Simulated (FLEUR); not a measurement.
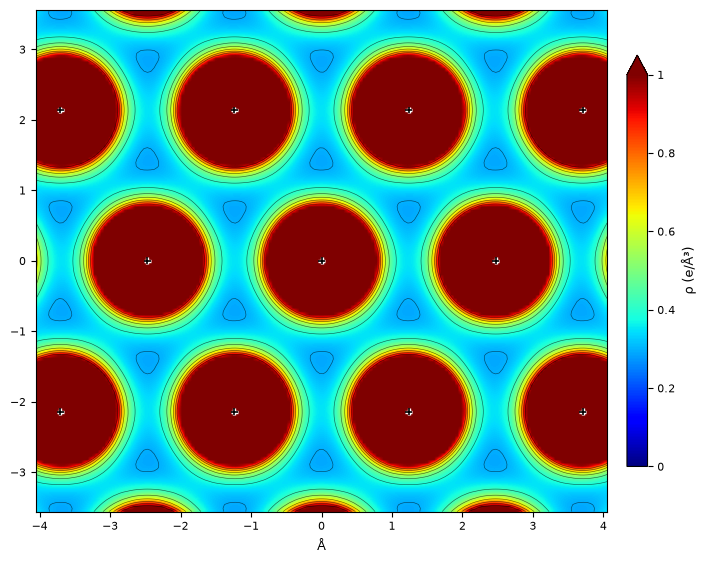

The total electron density on a plane through atoms (crosses mark nuclei in the plane).

Computed with Kohn-Sham DFT of a periodic cell, PBE, all-electron (FLEUR).

Candidates:
A. Ni, a = 3.48 Å, b = 3.48 Å, c = 3.48 Å, α = 90.00°, β = 90.00°, γ = 90.00°. Space group Fm-3m; a cell that goes back to a database of computed crystals (as listed there, or changed since), not necessarily the ambient phase; spin-polarised.
B. Co, a = 2.47 Å, b = 2.47 Å, c = 8.09 Å, α = 90.00°, β = 90.00°, γ = 120.00°. Space group P6₃/mmc; a cell that goes back to a database of computed crystals (as listed there, or changed since), not necessarily the ambient phase; spin-polarised.

Question: Which candidate gave the map?

Answer: Candidate B: Co on the (001) plane of the conventional cell, which holds Co. Co–Co (2.47 Å): ρ at the midpoint is about 0.35 e/Å³.

Wall-clock times: PBE single point, 63 s on one thread of Arm Neoverse V2; PBE band structure (4 atoms), 4.5 min on one thread of Intel Xeon 6975P-C (Granite Rapids). This isn't a like-for-like benchmark. The hosts were shared with other jobs.
